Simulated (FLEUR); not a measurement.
**A series of single points on Mo2C**

System: Mo2C (P-3m1, 3 atoms in the cell).
Method: Kohn-Sham DFT of a periodic cell, LDA, all-electron, no spin polarisation (FLEUR MaX-R8.1 (later development tree)).

The 5 runs differ only in the geometry, by an even scaling of the cell at fixed fractional positions. The structure derives from a Materials Project entry.

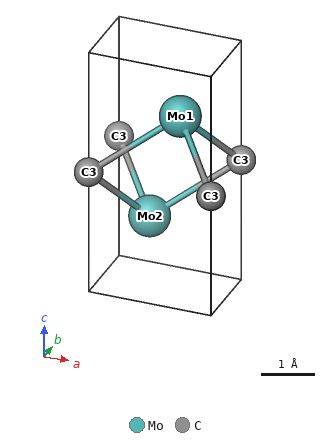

Figure 1. The structure of run 3 (ball-and-stick view of the cell of the calculation, seen slightly off an axis; atoms are numbered from 1 in the order of the input). An atom can appear more than once, as a periodic image.

**Input of run 3**
```
<?xml version="1.0" encoding="UTF-8" standalone="no"?>
<fleurInput fleurInputVersion="0.39">
   <comment>
      Mo2C                                                                                                
   </comment>
   <calculationSetup>
      <cutoffs Kmax="5.11" Gmax="15.8" GmaxXC="15.8" numbands="0"/>
      <scfLoop itmax="60" minDistance="0.00001" maxIterBroyd="15" imix="Anderson" alpha="0.05" precondParam="0.0" spinf="2.0" sdNocoIR="T"/>
      <coreElectrons ctail="T" frcor="F" kcrel="0" coretail_lmax="0"/>
      <xcFunctional name="vwn" relativisticCorrections="F"/>
      <magnetism jspins="1"/>
      <soc l_soc="F" theta="0.0" phi="0.0" spav="F"/>
      <expertModes spex="0" secvar="F"/>
      <geometryOptimization l_f="F" forcealpha="1.0" forcemix="BFGS" epsdisp="0.00001" epsforce="0.00001"/>
      <ldaU l_linMix="F" mixParam="0.05" spinf="1.0"/>
   </calculationSetup>
   <cell>
      <bzIntegration valenceElectrons="32.0" mode="hist" fermiSmearingEnergy="0.00183747">
         <kPointListSelection listName="default-1"/>
         <!-- k-points included here -->
         <xi:include xmlns:xi="http://www.w3.org/2001/XInclude" href="kpts.xml"> </xi:include>
      </bzIntegration>
      <!-- symmetry operations included here -->
      <xi:include xmlns:xi="http://www.w3.org/2001/XInclude" href="sym.xml"> </xi:include>
      <bulkLattice scale="1.0000000000">
         <bravaisMatrix>
            <row-1>    5.7750969591895540     0.0000000000000000     0.0000000000000000</row-1>
            <row-2>   -2.8875484795947770     5.0013806759509940     0.0000000000000000</row-2>
            <row-3>    0.0000000000000000     0.0000000000000000     8.7663579503371221</row-3>
         </bravaisMatrix>
      </bulkLattice>
   </cell>
   <atomSpecies>
      <species name="Molybdenum (Mo)" element="Mo" atomicNumber="42">
         <mtSphere radius="2.17" gridPoints="741" logIncrement="0.017"/>
         <atomicCutoffs lmax="9" lnonsphr="9"/>
         <electronConfig flipSpins="F">
            <coreConfig>(1s1/2) (2s1/2) (2p1/2) (2p3/2) (3s1/2) (3p1/2) (3p3/2) (3d3/2) (3d5/2)</coreConfig>
            <valenceConfig>(4s1/2) (4p1/2) (4p3/2) (5s1/2) (4d3/2) (4d5/2)</valenceConfig>
            <stateOccupation state="(5s1/2)" spinUp="0.500000" spinDown="0.500000"/>
            <stateOccupation state="(4d3/2)" spinUp="1.000000" spinDown="1.000000"/>
            <stateOccupation state="(4d5/2)" spinUp="1.500000" spinDown="1.500000"/>
         </electronConfig>
         <energyParameters s="5" p="5" d="4" f="4"/>
         <lo type="SCLO" l="0" n="4" eDeriv="0"/>
         <lo type="SCLO" l="1" n="4" eDeriv="0"/>
         <lo type="SCLO" l="1" n="4" eDeriv="1"/>
         <lo type="SCLO" l="2" n="4" eDeriv="2"/>
         <lo type="SCLO" l="3" n="4" eDeriv="2"/>
      </species>
      <species name="Carbon (C)" element="C" atomicNumber="6">
         <mtSphere radius="1.41" gridPoints="483" logIncrement="0.021"/>
         <atomicCutoffs lmax="8" lnonsphr="8"/>
         <electronConfig flipSpins="F">
            <coreConfig>(1s1/2)</coreConfig>
            <valenceConfig>(2s1/2) (2p1/2) (2p3/2)</valenceConfig>
            <stateOccupation state="(2p1/2)" spinUp="0.333333" spinDown="0.333333"/>
            <stateOccupation state="(2p3/2)" spinUp="0.666667" spinDown="0.666667"/>
         </electronConfig>
         <energyParameters s="2" p="2" d="3" f="4"/>
         <lo type="SCLO" l="0" n="2" eDeriv="2"/>
         <lo type="SCLO" l="1" n="2" eDeriv="2"/>
         <lo type="SCLO" l="2" n="3" eDeriv="2"/>
      </species>
   </atomSpecies>
   <atomGroups>
      <atomGroup species="Molybdenum (Mo)">
         <relPos label="                   1">-1.000/3.000 1.000/3.000 -.2497684300</relPos>
         <relPos label="                   2">1.000/3.000 -1.000/3.000 .2497684300</relPos>
         <force calculate="T" relaxXYZ="TTT"/>
      </atomGroup>
      <atomGroup species="Carbon (C)">
         <relPos label="                   3">.0000000000 .0000000000 1.000/2.000</relPos>
         <force calculate="T" relaxXYZ="TTT"/>
      </atomGroup>
   </atomGroups>
   <output dos="F" band="F" slice="F">
      <checks vchk="F" cdinf="F"/>
      <bandDOS minEnergy="-.5*Htr" maxEnergy="0.5*Htr" sigma="0.015" storeEVData="T"/>
      <vacuumDOS vacdos="F" integ="F" star="F" nstars="0" locx1="0.0" locy1="0.0" locx2="0.0" locy2="0.0" nstm="0" tworkf="0.0"/>
      <unfoldingBand unfoldBand="F" supercellX="1" supercellY="1" supercellZ="1"/>
      <plotting iplot="0" polar="F">
         <plot TwoD="T" vec1="  1.0  0.0  0.0" vec2="  0.0  1.0  0.0" vec3="  0.0  0.0  1.0" zero="  0.0  0.0  0.0" file="plot"/>
      </plotting>
      <chargeDensitySlicing numkpt="0" minEigenval="0.0" maxEigenval="0.0" nnne="0" pallst="F"/>
      <specialOutput eonly="F"/>
      <moessbauerParams electricFieldGradient="T" isomerShift="T" coreHyperfine="T" valenceHyperfine="T"/>
      <magneticCircularDichroism mcd="F" energyLo="-10.0" energyUp="0.0"/>
   </output>
  <!-- We include the file relax.xml here to enable relaxations (see documentation) -->
  <xi:include xmlns:xi="http://www.w3.org/2001/XInclude" href="relax.xml"> <xi:fallback/> </xi:include>
</fleurInput>
```

Command:
```bash
inpgen -f crystal.txt -profile fastHighL; fleur_MPI
```

Run 4 has the same physical settings and fractional positions; its lattice vectors (Å) are:
```
   3.096265    0.000000    0.000000
  -1.548133    2.681445    0.000000
   0.000000    0.000000    4.700003
```

**Results, with one run withheld**

| run | volume per atom (Å³) | free energy per atom, from the lowest run given (meV) |
| --- | --- | --- |
| 1 | 11.757 | 9.09 |
| 2 | 12.007 | 0.00 |
| 3 | 12.507 | 14.16 |
| 4 | 13.007 | ? |
| 5 | 13.257 | 100.48 |

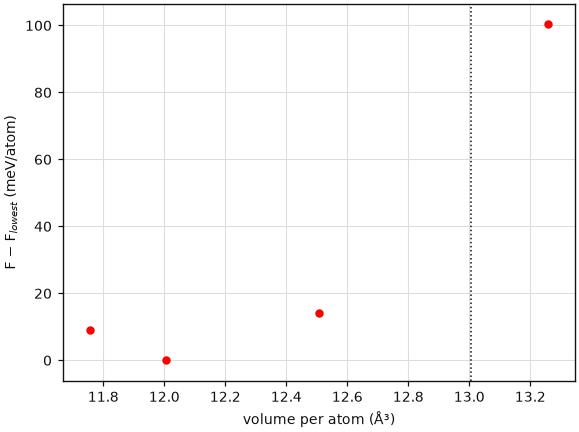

Figure 2. Free energy per atom of the runs given; the dotted line marks run 4.

What should run 4 give?

A quadratic polynomial in V^(−2/3) (the Birch–Murnaghan form), fitted to the 4 runs given, misses them by at most 0.07 meV per atom. With x = V^(−2/3) − 0.18706 Å⁻², it reads F = 5.931 − 4444 x + 7.7779e+05 x² (meV per atom). At run 4 it gives 64.13 meV per atom, and the run itself gives 64.24. The fit has its minimum at 12.082 Å³ per atom, where V d²F/dV² gives 331 GPa. Cell shape and fractional positions are held, so this is the stiffness under even scaling; the relaxed bulk modulus wasn't computed.

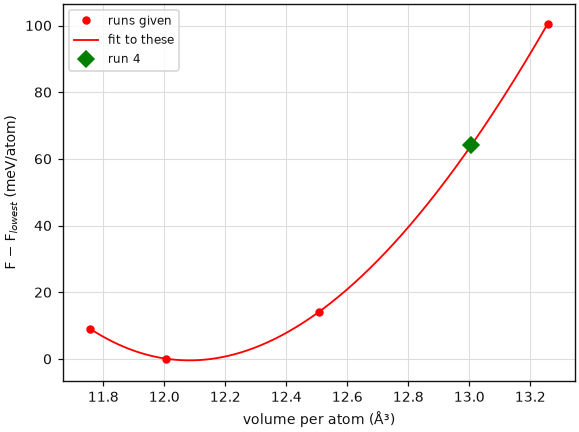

Figure 3. The fit and the withheld run.

**End of the output (run 4)**
```
[...]

 Iteration:    10   Distance:       0.03157193 me/bohr^3
Nuclear radius smaller than smallest radial mesh point for atom type 2 -- skipping its core isomer shift
Nuclear radius smaller than smallest radial mesh point for atom type 2 -- skipping its isomer shift

 Iteration:    11   Distance:       0.02917107 me/bohr^3
Nuclear radius smaller than smallest radial mesh point for atom type 2 -- skipping its core isomer shift
Nuclear radius smaller than smallest radial mesh point for atom type 2 -- skipping its isomer shift

 Iteration:    12   Distance:       0.00392129 me/bohr^3
Nuclear radius smaller than smallest radial mesh point for atom type 2 -- skipping its core isomer shift
Nuclear radius smaller than smallest radial mesh point for atom type 2 -- skipping its isomer shift

 Iteration:    13   Distance:       0.00142108 me/bohr^3
Nuclear radius smaller than smallest radial mesh point for atom type 2 -- skipping its core isomer shift
Nuclear radius smaller than smallest radial mesh point for atom type 2 -- skipping its isomer shift

 Iteration:    14   Distance:       0.00019110 me/bohr^3
Nuclear radius smaller than smallest radial mesh point for atom type 2 -- skipping its core isomer shift
Nuclear radius smaller than smallest radial mesh point for atom type 2 -- skipping its isomer shift

 Iteration:    15   Distance:       0.00003625 me/bohr^3
Nuclear radius smaller than smallest radial mesh point for atom type 2 -- skipping its core isomer shift
Nuclear radius smaller than smallest radial mesh point for atom type 2 -- skipping its isomer shift

 Iteration:    16   Distance:       0.00003328 me/bohr^3
Nuclear radius smaller than smallest radial mesh point for atom type 2 -- skipping its core isomer shift
Nuclear radius smaller than smallest radial mesh point for atom type 2 -- skipping its isomer shift

 Iteration:    17   Distance:       0.00000912 me/bohr^3

 ********************************************************************
 Run finished successfully
 Stop message:
   all done
 ********************************************************************
```

Timing: 5 timed runs behind this (LDA equation of state; inputs of 3 atoms) took 2.2 to 3.2 min of wall time each (median 2.5 min), on one thread of Arm Neoverse V2. The hosts were shared with other jobs.
